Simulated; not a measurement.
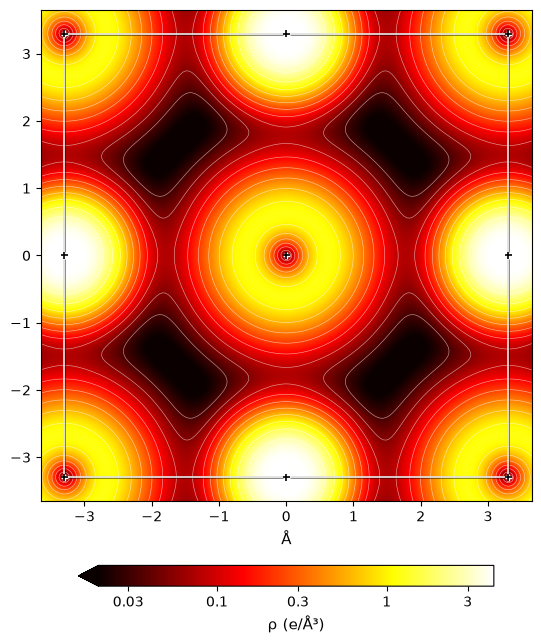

The valence charge density (pseudo) on a plane through atoms (crosses mark nuclei in the plane).

These are results of an electronic-structure code, Kohn-Sham DFT of a periodic cell, LDA, spin-orbit coupling, built-in PAW, not measurements.

Candidates:
A. KBr, a = 6.60 Å, b = 6.60 Å, c = 6.60 Å, α = 90.00°, β = 90.00°, γ = 90.00°. Space group Fm-3m.
B. CdSe, a = 5.75 Å, b = 5.75 Å, c = 5.75 Å, α = 90.00°, β = 90.00°, γ = 90.00°. Space group Fm-3m; a cell that goes back to a database of computed crystals (as listed there, or changed since), not necessarily the ambient phase; computed pressure about −6 GPa in this cell; the program warned that a starting moment wasn't kept.

**Which system is this?**

Candidate A: KBr on the (100) plane of the conventional cell, which holds Br and K. K–Br (3.30 Å): ρ at the midpoint is about 0.09 e/Å³.

Timing: of two timed runs behind this (inputs of 2 atoms), the shorter needed 25 s of wall time and the longer 74 s, on 1 to 2 threads of Arm Neoverse V1. For example: LDA band structure with spin-orbit coupling, 25 s on 2 threads. The hosts were shared, and the program was a development build.
